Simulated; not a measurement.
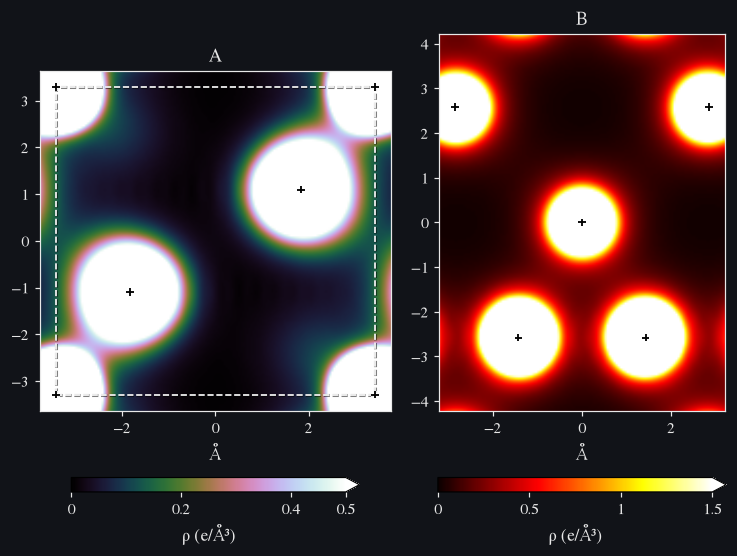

The valence pseudo-density of 2 systems, each on a plane through atoms (crosses mark nuclei in the plane).

Level of theory: DFT PBE, spin-orbit coupling, plane waves, PAW.

System 1: SnAu, the (110) plane of the conventional cell. Space group P6₃/mmc; started from the SnAu prototype; changed on purpose from its base cell (volume × 1.040); computed pressure about −3 GPa in this cell.

```yaml
crystal:
  lattice:
    - [4.46950, 0.00000, 0.00000]
    - [-2.23475, 3.87070, 0.00000]
    - [0.00000, 0.00000, 5.68796]
  atoms:
    - { symbol: Sn, position: [0.33333, 0.66667, 0.25000] }
    - { symbol: Sn, position: [0.66667, 0.33333, 0.75000] }
    - { symbol: Au, position: [0.00000, 0.00000, 0.00000] }
    - { symbol: Au, position: [0.00000, 0.00000, 0.50000] }
```

System 2: ZrSe2, the (110) plane of the conventional cell. Space group P-3m1; started from the CdI2 prototype.

```
Zr Se
1.0
     3.79887    0.00000    0.00000
    -1.89944    3.28992    0.00000
     0.00000    0.00000    6.82145
Zr Se
1 2
Direct
  0.00000 0.00000 0.00000
  0.33333 0.66667 0.23203
  0.66667 0.33333 0.76797
```

Match each panel to its system.

Answer. Panel A is system 2, ZrSe2: the plane holds Zr and Se. Zr–Se (2.70 Å): ρ is about 0.39 e/Å³ halfway. Panel B is system 1, SnAu: the plane holds Sn and Au. Au–Au (2.84 Å): the density is about 0.31 e/Å³ at the midpoint.

Wall time of the runs: PBE single point with spin-orbit coupling (3 atoms), 60 s on 2 threads of Arm Neoverse V1; PBE fixed-volume relaxation with spin-orbit coupling (4 atoms), 65 s on 4 threads of AMD EPYC 7R43 (Zen 3). The times give a sense of scale, and aren't a controlled comparison. The hosts were shared, and the program was a development build.
